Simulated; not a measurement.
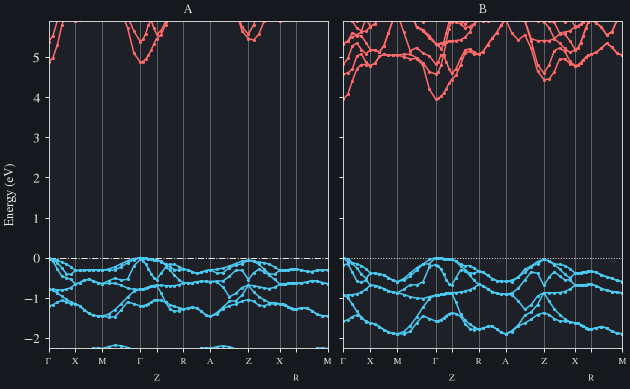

Band structures of two compounds with space group P4/nmm and 6 atoms in the cell that differ in one element, each in its own cell. Zero is the valence-band top, or the Fermi level for a metal. Level of theory: DFT with PBE, PAW plane waves, no spin polarisation.

### Which panel is which compound? They are BaBrF and BaIF.

A is BaBrF; B is BaIF. Gaps along the path: BaBrF 4.87 eV (direct), at 25.4 Å³ per atom; BaIF 3.95 eV (direct), at 28.4 Å³ per atom. Going from Br to the heavier I narrows the gap by 0.92 eV.

Spin-orbit coupling is left out, which matters for I.

Cost: of two timed runs behind this (inputs of 6 atoms), the shorter took 48 s of wall time and the longer 59 s, on one thread (processor not recorded). The program was a development build.
